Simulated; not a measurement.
```cif
data_structure
_symmetry_space_group_name_H-M 'P 1'
_symmetry_Int_Tables_number 1
_cell_length_a 3.7648
_cell_length_b 3.7648
_cell_length_c 9.6000
_cell_angle_alpha 90.000
_cell_angle_beta 90.000
_cell_angle_gamma 120.000
_cell_volume 117.84
loop_
_atom_site_label
_atom_site_type_symbol
_atom_site_fract_x
_atom_site_fract_y
_atom_site_fract_z
_atom_site_occupancy
Ga1 Ga 0.33333 0.66667 0.66667 1
Ga2 Ga 0.66667 0.33333 0.33333 1
Ga3 Ga 0.00000 0.00000 0.00000 1
As1 As 0.33333 0.66667 0.91667 1
As2 As 0.66667 0.33333 0.58333 1
As3 As 0.00000 0.00000 0.25000 1
```

Space group R3m; not relaxed (largest force 0.5 eV/Å); computed pressure about 11 GPa in this cell; PAW files of the earlier set (soft_1).

Theory: DFT LDA, scalar-relativistic, plane waves, PAW.

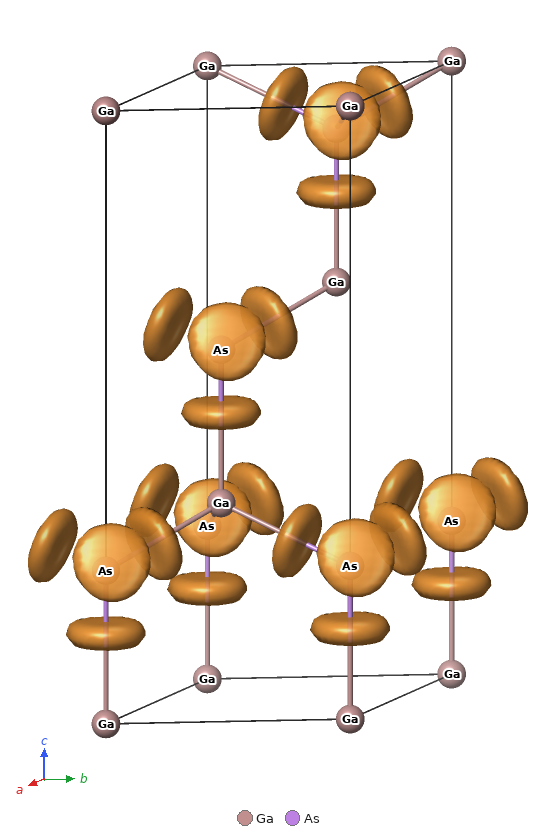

GaAs. Isosurface of the electron localisation function at 0.7 (orange), seen slightly off an axis. Core shells and regions of very low density are left out. Sticks mark near contacts.

What do the ELF domains correspond to?

The ELF exceeds this value in twelve regions between bonded As–Ga atoms (shared pairs), counted in one cell of 6 atoms. Regions shared between cells count once. Profiles from the grid: Ga–As (2.32 Å): the ELF peaks at about 0.80 between the atoms: a covalent bond. Ga–As (2.40 Å): the ELF peaks at about 0.80 between the atoms: a covalent bond.

The LDA single point behind this (2 atoms in its input) took 34 s of wall time on one thread of Arm Neoverse N1, with a peak memory of 0.41 GiB. Command: `dft run input.yaml --threads 1 --pin off --max-ram 2048MiB --backend cpu --events-out ev --progress --plain --runs-dir out`. The host was shared with other jobs. The program was a development build.
